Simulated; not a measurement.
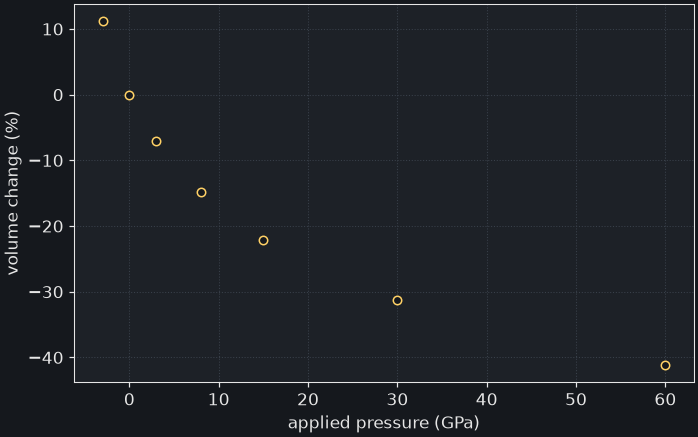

The picture above shows the volume change against applied pressure for LiPb, space group Pm-3m (No. 221).

Starting cell:
```cif
data_structure
_symmetry_space_group_name_H-M 'P 1'
_symmetry_Int_Tables_number 1
_cell_length_a 3.5450
_cell_length_b 3.5450
_cell_length_c 3.5450
_cell_angle_alpha 90.000
_cell_angle_beta 90.000
_cell_angle_gamma 90.000
_cell_volume 44.55
loop_
_atom_site_label
_atom_site_type_symbol
_atom_site_fract_x
_atom_site_fract_y
_atom_site_fract_z
_atom_site_occupancy
Li1 Li 0.50000 0.50000 0.50000 1
Pb1 Pb 0.00000 0.00000 0.00000 1
```

Computed with an electronic-structure code: volume, enthalpy and cell of a crystal along a series of hydrostatic pressures at zero temperature, keeping its symmetry; changes are against the given cell; the k mesh follows the cell and the gap; plane waves with PAW datasets, Γ-centred k mesh; energies extrapolated to zero smearing. Level: r2SCAN, no spin polarisation.

- wave cutoff: 500 eV
- occupations: Gaussian
- k mesh at zero pressure: 12×12×12
- smearing width at zero pressure: 0.1 eV

From this curve and the settings, what does the calculation give for the change of a and enthalpy change at the same points?

The change of a falls from 3.59 % at applied pressure −3 GPa to −16.17 % at 60 GPa. The enthalpy change rises from −0.44 eV/atom at applied pressure −3 GPa to 5.96 eV/atom at 60 GPa.

```
applied pressure (GPa)  change of a (%)  enthalpy change (eV/atom)
                    -3             3.59                      -0.44
                     0             0.00                       0.00
                     3            -2.39                       0.40
                     8            -5.20                       1.02
                    15            -7.99                       1.80
                    30           -11.74                       3.32
                    60           -16.17                       5.96
```

Timing: 7 timed runs behind this (inputs of 2 atoms) took 24 to 38 s of wall time each (median 29 s), on one thread of Arm Neoverse V2. Among them: r2SCAN cell relaxation, 29 s. Launch command: `dft run input.yaml --threads 1 --pin off --max-ram 2560MiB --backend cpu --events-out ev --progress --plain --runs-dir out`. The hosts were shared with other jobs. The program was a development build.
